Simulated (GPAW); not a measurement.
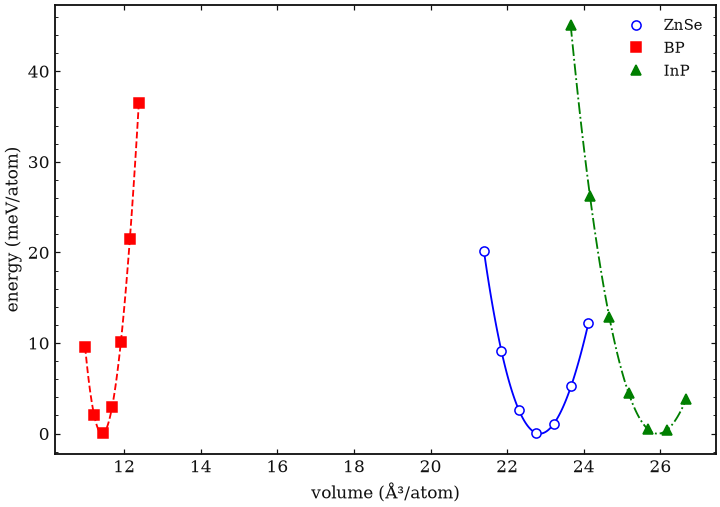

The plot gives the computed energy against volume, with one curve for each compound, for BP, InP and ZnSe (all in space group F-43m (No. 216)).

Method: PAW DFT in plane waves, on a grid or in atomic orbitals, no spin polarisation; energies at scaled volumes of the given cell, shape and fractions fixed, counted from the fit's minimum, third-order Birch-Murnaghan fit (GPAW 26.7.0). Level: BLYP with D4.

- occupations: Fermi–Dirac
- smearing width: 0.05 eV
- potentials: PAW data sets made by gpaw setup for the functional

Settings that differ: ZnSe: wave cutoff 600 eV, k mesh 7×7×7; BP: wave cutoff 800 eV, k mesh 10×10×10; InP: wave cutoff 600 eV, k mesh 6×6×6.

**Order the curves by fitted equilibrium volume, smallest first.**

BP 11.425, ZnSe 22.850, InP 25.931 Å³/atom.

Cost: 3 timed runs behind this (BLYP+D4 equation of state; inputs of 2 atoms) took 24 to 57 s of wall time each, on one thread of AMD EPYC 9R45 (Zen 5) or Intel Xeon Platinum 8488C (Sapphire Rapids). The hosts were shared with other jobs, which can slow a run.
